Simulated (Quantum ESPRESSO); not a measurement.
## Co: geometry relaxation (part 1 of 2)

Co (P6₃/mmc, 2 atoms in the cell), computed with Kohn-Sham DFT of a periodic cell, AM05, SPMS 1.0 PBE, spin-polarised (Quantum ESPRESSO 7.5).

The structure derives from a Materials Project entry.

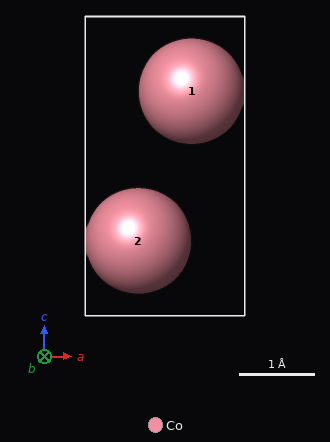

Fig. 1: The starting structure (spheres-only view of the cell of the calculation, along the b axis; atoms are numbered from 1 in the order of the input).

**Results in brief**

```tsv
quantity	value
outcome	converged
space group (tolerance 0.01 Å)	P6₃/mmc (194)
electrons treated	34
free energy	−7692.1210 eV
net moment of the cell (fixed by the input)	2.00 μB
integrated absolute moment	2.20 μB
final volume	21.28 Å³
largest force (length of the vector)	under 0.001 eV/Å
hardware	1 thread of Arm Neoverse V1, 24 GiB of memory available, shared host
wall time	48 s
peak memory	0.08 GiB
```

Also noted for this run: potentials made for another functional. Points of doubt noted for this run: coarse mesh; potentials made for another functional.

**The input**
```
&CONTROL
  calculation = 'relax'
  prefix = 'pwscf'
  outdir = './tmp'
  pseudo_dir = './pseudo'
  tprnfor = .true.
  disk_io = 'low'
  nstep = 40
  forc_conv_thr = 0.0004
  etot_conv_thr = 1d-05
/
&SYSTEM
  ibrav = 0
  A = 2.4719999
  nat = 2
  ntyp = 2
  ecutwfc = 70
  nbnd = 28
  input_dft = 'XC-000I-000I-120L-135L-000I-000I'
  occupations = 'smearing'
  smearing = 'fd'
  degauss = 0.00367493
  nspin = 2
  starting_magnetization(1) = 0.1176
  starting_magnetization(2) = -0.0588
  tot_magnetization = 2
/
&ELECTRONS
  conv_thr = 4d-10
  electron_maxstep = 120
  mixing_beta = 0.3
/
&IONS
  ion_dynamics = 'bfgs'
/
ATOMIC_SPECIES
Co1   58.9332 27_Co_17_1.6_2.2_pbe_n_v1.0.upf
Co2   58.9332 27_Co_17_1.6_2.2_pbe_n_v1.0.upf
CELL_PARAMETERS alat
   1.0000000013    0.0000000000    0.0000000000
  -0.5000000006    0.8660254049    0.0000000000
   0.0000000000    0.0000000000    1.6266764736
ATOMIC_POSITIONS alat
Co1    0.5000000007    0.2886751349    1.2200073552
Co2    0.0000000000    0.5773502700    0.4066691184
K_POINTS automatic
8 8 5 0 0 0
```

Launch command:
```bash
OMP_NUM_THREADS=1 pw.x -in pw.in > pw.out
```

**Log**
```
This program is part of the open-source Quantum ESPRESSO suite
     for quantum simulation of materials; please cite
         "P. Giannozzi et al., J. Phys.:Condens. Matter 21 395502 (2009);
         "P. Giannozzi et al., J. Phys.:Condens. Matter 29 465901 (2017);
         "P. Giannozzi et al., J. Chem. Phys. 152 154105 (2020);
          URL
     in publications or presentations arising from this work. More details at

     IMPORTANT: XC functional enforced from input :
     Exchange-correlation= XC-000I-000I-120L-135L-000I-000I
                           (   0   0 120 135   0   0   0)
     Any further DFT definition will be discarded
     Please, verify this is what you really want

     Message from routine setup:
     using ibrav=0 with symmetry is DISCOURAGED, use correct ibrav instead

     G-vector sticks info
     --------------------
     sticks:   dense  smooth     PW     G-vecs:    dense   smooth      PW
     Sum         421     421    121                11405    11405    1943

     Using Slab Decomposition

     bravais-lattice index     =            0
     lattice parameter (alat)  =       4.6714  a.u.
     unit-cell volume          =     143.6064 (a.u.)^3
     number of atoms/cell      =            2
     number of atomic types    =            2
     number of electrons       =        34.00 (up:  18.00, down:  16.00)
     number of Kohn-Sham states=           28
     kinetic-energy cutoff     =      70.0000  Ry
     charge density cutoff     =     280.0000  Ry
     scf convergence threshold =      4.0E-10
     mixing beta               =       0.3000
     number of iterations used =            8  plain     mixing
     energy convergence thresh.=      1.0E-05
     force convergence thresh. =      4.0E-04
     Exchange-correlation= XC-000I-000I-120L-135L-000I-000I
                           (   0   0 120 135   0   0   0)
     nstep                     =           40

     celldm(1)=   4.671403  celldm(2)=   0.000000  celldm(3)=   0.000000
     celldm(4)=   0.000000  celldm(5)=   0.000000  celldm(6)=   0.000000

     crystal axes: (cart. coord. in units of alat)
               a(1) = (   1.000000   0.000000   0.000000 )
               a(2) = (  -0.500000   0.866025   0.000000 )
               a(3) = (   0.000000   0.000000   1.626676 )

     reciprocal axes: (cart. coord. in units 2 pi/alat)
               b(1) = (  1.000000  0.577350 -0.000000 )
               b(2) = (  0.000000  1.154701  0.000000 )
               b(3) = (  0.000000 -0.000000  0.614750 )

     PseudoPot. # 1 for Co read from file:
     27_Co_17_1.6_2.2_pbe_n_v1.0.upf
     Pseudo is Norm-conserving + core correction, Zval = 17.0
     Generated using ONCVPSP code by D. R. Hamann
     Using radial grid of 1394 points,  6 beta functions with:
                l(1) =   0
                l(2) =   0
                l(3) =   1
                l(4) =   1
                l(5) =   2
                l(6) =   2

     PseudoPot. # 2 for Co read from file:
     27_Co_17_1.6_2.2_pbe_n_v1.0.upf
     Pseudo is Norm-conserving + core correction, Zval = 17.0
     Generated using ONCVPSP code by D. R. Hamann
     Using radial grid of 1394 points,  6 beta functions with:
                l(1) =   0
                l(2) =   0
                l(3) =   1
                l(4) =   1
                l(5) =   2
                l(6) =   2

     atomic species   valence    mass     pseudopotential
     Co1              17.00    58.93320     Co( 1.00)
     Co2              17.00    58.93320     Co( 1.00)

     Starting magnetic structure
     atomic species   magnetization
     Co1             0.118
     Co2            -0.059

     12 Sym. Ops. (no inversion) found ( 6 have fractional translation)

   Cartesian axes

     site n.     atom                  positions (alat units)
         1        Co1    tau(   1) = (   0.5000000   0.2886751   1.2200074  )
         2        Co2    tau(   2) = (   0.0000000   0.5773503   0.4066691  )

     number of k points=    30  Fermi-Dirac smearing, width (Ry)=  0.0037
                       cart. coord. in units 2pi/alat
        k(    1) = (   0.0000000   0.0000000   0.0000000), wk =   0.0031250
        k(    2) = (   0.0000000   0.0000000   0.1229501), wk =   0.0062500
        k(    3) = (   0.0000000   0.0000000   0.2459002), wk =   0.0062500
        k(    4) = (   0.0000000   0.1443376   0.0000000), wk =   0.0187500
        k(    5) = (   0.0000000   0.1443376   0.1229501), wk =   0.0375000
        k(    6) = (   0.0000000   0.1443376   0.2459002), wk =   0.0375000
        k(    7) = (   0.0000000   0.2886751   0.0000000), wk =   0.0187500
        k(    8) = (   0.0000000   0.2886751   0.1229501), wk =   0.0375000
        k(    9) = (   0.0000000   0.2886751   0.2459002), wk =   0.0375000
        k(   10) = (   0.0000000   0.4330127   0.0000000), wk =   0.0187500
        k(   11) = (   0.0000000   0.4330127   0.1229501), wk =   0.0375000
        k(   12) = (   0.0000000   0.4330127   0.2459002), wk =   0.0375000
        k(   13) = (   0.0000000  -0.5773503   0.0000000), wk =   0.0093750
        k(   14) = (   0.0000000  -0.5773503   0.1229501), wk =   0.0187500
        k(   15) = (   0.0000000  -0.5773503   0.2459002), wk =   0.0187500
        k(   16) = (   0.1250000   0.2165064   0.0000000), wk =   0.0187500
        k(   17) = (   0.1250000   0.2165064   0.1229501), wk =   0.0375000
        k(   18) = (   0.1250000   0.2165064   0.2459002), wk =   0.0375000
        k(   19) = (   0.1250000   0.3608439   0.0000000), wk =   0.0375000
        k(   20) = (   0.1250000   0.3608439   0.1229501), wk =   0.0750000
        k(   21) = (   0.1250000   0.3608439   0.2459002), wk =   0.0750000
        k(   22) = (   0.1250000   0.5051815   0.0000000), wk =   0.0375000
        k(   23) = (   0.1250000   0.5051815   0.1229501), wk =   0.0750000
        k(   24) = (   0.1250000   0.5051815   0.2459002), wk =   0.0750000
        k(   25) = (   0.2500000   0.4330127   0.0000000), wk =   0.0187500
        k(   26) = (   0.2500000   0.4330127   0.1229501), wk =   0.0375000
        k(   27) = (   0.2500000   0.4330127   0.2459002), wk =   0.0375000
        k(   28) = (   0.2500000   0.5773503   0.0000000), wk =   0.0187500
        k(   29) = (   0.2500000   0.5773503   0.1229501), wk =   0.0375000
        k(   30) = (   0.2500000   0.5773503   0.2459002), wk =   0.0375000

     Dense  grid:    11405 G-vectors     FFT dimensions: (  25,  25,  48)

     WARNING: libxc functional with ID  120 depends
      on external parameters: check the user_guide of
      QE if you need to modify them or to check their
      default values.

     WARNING: libxc functional with ID  135 depends
      on external parameters: check the user_guide of
      QE if you need to modify them or to check their
      default values.
     Generating pointlists ...
     new r_m :   0.4114 (alat units)  1.9220 (a.u.) for type    1
     new r_m :   0.4114 (alat units)  1.9220 (a.u.) for type    2

     Initial potential from superposition of free atoms

     starting charge      33.9994, renormalised to      34.0000
     Starting wfcs are   20 randomized atomic wfcs +    8 random wfcs

     Self-consistent Calculation

     iteration #  1     ecut=    70.00 Ry     beta= 0.30
     Davidson diagonalization with overlap
     ethr =  1.00E-02,  avg # of iterations =  4.3

     Threshold (ethr) on eigenvalues was too large:
     Diagonalizing with lowered threshold

     Davidson diagonalization with overlap
     ethr =  4.34E-04,  avg # of iterations =  1.1

     total energy              =    -565.30012929 Ry
     estimated scf accuracy    <       0.14855244 Ry

     total magnetization       =     2.00 Bohr mag/cell
     absolute magnetization    =     2.08 Bohr mag/cell

     iteration #  2     ecut=    70.00 Ry     beta= 0.30
     Davidson diagonalization with overlap
     ethr =  4.37E-04,  avg # of iterations =  1.5

     total energy              =    -565.25717918 Ry
     estimated scf accuracy    <       1.77244392 Ry

     total magnetization       =     2.00 Bohr mag/cell
     absolute magnetization    =     2.01 Bohr mag/cell

     iteration #  3     ecut=    70.00 Ry     beta= 0.30
     Davidson diagonalization with overlap
     ethr =  4.37E-04,  avg # of iterations =  1.0

     total energy              =    -565.34668105 Ry
     estimated scf accuracy    <       0.02405612 Ry

     total magnetization       =     2.00 Bohr mag/cell
     absolute magnetization    =     2.02 Bohr mag/cell

     iteration #  4     ecut=    70.00 Ry     beta= 0.30
     Davidson diagonalization with overlap
     ethr =  7.08E-05,  avg # of iterations =  1.0

     total energy              =    -565.35363565 Ry
     estimated scf accuracy    <       0.01842300 Ry

     total magnetization       =     2.00 Bohr mag/cell
     absolute magnetization    =     2.05 Bohr mag/cell

     iteration #  5     ecut=    70.00 Ry     beta= 0.30
     Davidson diagonalization with overlap
     ethr =  5.42E-05,  avg # of iterations =  1.0

     total energy              =    -565.35704855 Ry
     estimated scf accuracy    <       0.00239018 Ry

     total magnetization       =     2.00 Bohr mag/cell
     absolute magnetization    =     2.15 Bohr mag/cell

     iteration #  6     ecut=    70.00 Ry     beta= 0.30
     Davidson diagonalization with overlap
     ethr =  7.03E-06,  avg # of iterations =  1.4

     total energy              =    -565.35797589 Ry
     estimated scf accuracy    <       0.00173539 Ry

     total magnetization       =     2.00 Bohr mag/cell
     absolute magnetization    =     2.16 Bohr mag/cell

     iteration #  7     ecut=    70.00 Ry     beta= 0.30
     Davidson diagonalization with overlap
     ethr =  5.10E-06,  avg # of iterations =  1.2

     total energy              =    -565.35764192 Ry
     estimated scf accuracy    <       0.00066333 Ry

     total magnetization       =     2.00 Bohr mag/cell
     absolute magnetization    =     2.19 Bohr mag/cell

     iteration #  8     ecut=    70.00 Ry     beta= 0.30
     Davidson diagonalization with overlap
     ethr =  1.95E-06,  avg # of iterations =  2.3

     total energy              =    -565.36017999 Ry
     estimated scf accuracy    <       0.00291428 Ry

     total magnetization       =     2.00 Bohr mag/cell
     absolute magnetization    =     2.23 Bohr mag/cell

     iteration #  9     ecut=    70.00 Ry     beta= 0.30
     Davidson diagonalization with overlap
     ethr =  1.95E-06,  avg # of iterations =  1.0

     total energy              =    -565.36025131 Ry
     estimated scf accuracy    <       0.00167666 Ry

     total magnetization       =     2.00 Bohr mag/cell
     absolute magnetization    =     2.23 Bohr mag/cell

     iteration # 10     ecut=    70.00 Ry     beta= 0.30
     Davidson diagonalization with overlap
     ethr =  1.95E-06,  avg # of iterations =  1.0

     total energy              =    -565.36030938 Ry
     estimated scf accuracy    <       0.00004201 Ry

     total magnetization       =     2.00 Bohr mag/cell
     absolute magnetization    =     2.21 Bohr mag/cell

     iteration # 11     ecut=    70.00 Ry     beta= 0.30
     Davidson diagonalization with overlap
     ethr =  1.24E-07,  avg # of iterations =  2.0

     total energy              =    -565.36044419 Ry
     estimated scf accuracy    <       0.00002122 Ry

     total magnetization       =     2.00 Bohr mag/cell
     absolute magnetization    =     2.20 Bohr mag/cell

     iteration # 12     ecut=    70.00 Ry     beta= 0.30
     Davidson diagonalization with overlap
     ethr =  6.24E-08,  avg # of iterations =  1.0

     total energy              =    -565.36045510 Ry
     estimated scf accuracy    <       0.00000538 Ry

     total magnetization       =     2.00 Bohr mag/cell
     absolute magnetization    =     2.20 Bohr mag/cell

     iteration # 13     ecut=    70.00 Ry     beta= 0.30
     Davidson diagonalization with overlap
     ethr =  1.58E-08,  avg # of iterations =  1.8

     total energy              =    -565.36046374 Ry
     estimated scf accuracy    <       0.00000029 Ry

     total magnetization       =     2.00 Bohr mag/cell
     absolute magnetization    =     2.20 Bohr mag/cell

     iteration # 14     ecut=    70.00 Ry     beta= 0.30
     Davidson diagonalization with overlap
     ethr =  8.56E-10,  avg # of iterations =  2.0

     total energy              =    -565.36046419 Ry
     estimated scf accuracy    <       0.00000007 Ry

     total magnetization       =     2.00 Bohr mag/cell
     absolute magnetization    =     2.20 Bohr mag/cell

     iteration # 15     ecut=    70.00 Ry     beta= 0.30
     Davidson diagonalization with overlap
     ethr =  2.19E-10,  avg # of iterations =  1.1

     total energy              =    -565.36046425 Ry
     estimated scf accuracy    <       0.00000002 Ry

     total magnetization       =     2.00 Bohr mag/cell
     absolute magnetization    =     2.20 Bohr mag/cell

     iteration # 16     ecut=    70.00 Ry     beta= 0.30
     Davidson diagonalization with overlap
     ethr =  5.81E-11,  avg # of iterations =  1.0

     total energy              =    -565.36046425 Ry
     estimated scf accuracy    <          3.9E-09 Ry

     total magnetization       =     2.00 Bohr mag/cell
     absolute magnetization    =     2.20 Bohr mag/cell

     iteration # 17     ecut=    70.00 Ry     beta= 0.30
     Davidson diagonalization with overlap
     ethr =  1.14E-11,  avg # of iterations =  1.2

     total energy              =    -565.36046426 Ry
     estimated scf accuracy    <          7.7E-10 Ry

     total magnetization       =     2.00 Bohr mag/cell
     absolute magnetization    =     2.20 Bohr mag/cell

     iteration # 18     ecut=    70.00 Ry     beta= 0.30
     Davidson diagonalization with overlap
     ethr =  2.25E-12,  avg # of iterations =  1.4

     Magnetic moment per site  (integrated on atomic sphere of radius R)
     atom   1 (R=0.411)  charge= 15.5849  magn=  1.0452
     atom   2 (R=0.411)  charge= 15.5849  magn=  1.0453

     End of self-consistent calculation

 ------ SPIN UP ------------

          k = 0.0000 0.0000 0.0000 (  1389 PWs)   bands (ev):

   -74.5452 -74.4834 -38.1531 -37.8339 -37.8339 -37.7984 -37.7837 -37.7837
    11.7846  15.7977  18.5209  18.5932  18.5932  18.9231  18.9231  19.3166
    19.3166  20.4645  20.4645  20.6171  27.5143  42.8154  45.8431  45.8431
    45.9701  46.0884  47.0695  47.0695

          k = 0.0000 0.0000 0.1230 (  1430 PWs)   bands (ev):

   -74.5394 -74.4893 -38.1197 -37.8327 -37.8291 -37.8291 -37.7885 -37.7885
    12.1864  15.6494  18.4134  18.5120  18.5120  18.8171  18.8171  19.4430
    19.5442  19.5442  20.4366  20.4366  29.5506  42.4318  43.7052  45.2298
    46.1914  46.1914  47.1911  47.1911

          k = 0.0000 0.0000 0.2459 (  1436 PWs)   bands (ev):

   -74.5239 -74.5048 -38.0317 -37.9221 -37.8166 -37.8166 -37.8011 -37.8011
    13.3116  14.7816  18.1950  18.2750  18.4823  18.4823  18.6112  18.6112
    19.9535  19.9535  20.2832  20.2832  33.6551  38.3775  43.2629  44.0168
    47.0724  47.0724  47.4490  47.4490

          k = 0.0000 0.1443 0.0000 (  1403 PWs)   bands (ev):

   -74.5373 -74.4797 -38.1358 -37.8722 -37.8462 -37.8231 -37.8054 -37.7902
    12.3347  16.1290  18.1800  18.6979  18.7508  18.8602  18.9168  19.1558
    19.1597  19.3116  20.5286  22.7538  27.5984  39.3731  42.4483  42.9746
    45.7875  46.7756  47.4438  50.4596

          k = 0.0000 0.1443 0.1230 (  1412 PWs)   bands (ev):

   -74.5319 -74.4852 -38.1067 -37.8661 -37.8547 -37.8409 -37.8097 -37.7955
    12.7217  16.0277  18.2118  18.2192  18.5146  18.7252  18.9590  19.0359
    19.4673  19.5401  20.4783  21.6631  29.8249  39.6479  42.5504  42.8662
    43.7790  44.8704  47.4469  48.4989

          k = 0.0000 0.1443 0.2459 (  1427 PWs)   bands (ev):

   -74.5175 -74.4997 -38.0301 -37.9345 -37.8476 -37.8269 -37.8262 -37.8096
    13.8039  15.2201  17.8288  18.0793  18.3615  18.6612  18.6902  18.8279
    19.9123  20.0406  20.2799  20.6508  34.0180  38.7530  40.4743  41.7546
    44.0904  44.6443  45.6854  46.0282

          k = 0.0000 0.2887 0.0000 (  1425 PWs)   bands (ev):

   -74.5175 -74.4715 -38.0898 -37.9654 -37.9165 -37.8748 -37.8266 -37.8068
    13.8337  16.6626  17.5015  17.8339  18.5525  18.8280  18.9950  19.5180
    19.5527  19.7649  20.6262  25.4127  27.9258  33.7865  39.1717  41.0035
    41.3347  45.4410  45.4858  49.4012

          k = 0.0000 0.2887 0.1230 (  1420 PWs)   bands (ev):

   -74.5131 -74.4759 -38.0786 -37.9524 -37.9345 -37.8683 -37.8333 -37.8133
    14.1467  16.6811  17.2998  17.9128  18.3494  18.8850  18.9577  19.5901
    19.7203  19.7286  20.5421  23.3997  30.7142  34.1467  38.9027  39.6941
    42.5560  44.0691  46.0428  46.2857

          k = 0.0000 0.2887 0.2459 (  1413 PWs)   bands (ev):

   -74.5016 -74.4874 -38.0443 -37.9929 -37.9025 -37.8595 -37.8513 -37.8303
    14.9939  16.0605  17.4119  17.8347  18.3107  18.6827  19.0670  19.3468
    19.9851  20.3054  20.3100  21.4390  34.6773  35.3616  36.9314  39.9839
    41.1821  43.3913  43.4495  44.3734

          k = 0.0000 0.4330 0.0000 (  1421 PWs)   bands (ev):

   -74.4955 -74.4654 -38.0598 -38.0318 -38.0074 -37.9024 -37.8598 -37.8243
    15.5471  16.5046  16.7777  18.0304  18.5467  18.7187  18.7896  20.3120
    20.4489  20.6813  20.7188  27.3108  28.4039  30.4659  36.5811  36.8530
    37.7975  43.6599  43.8984  47.0711

          k = 0.0000 0.4330 0.1230 (  1418 PWs)   bands (ev):
```
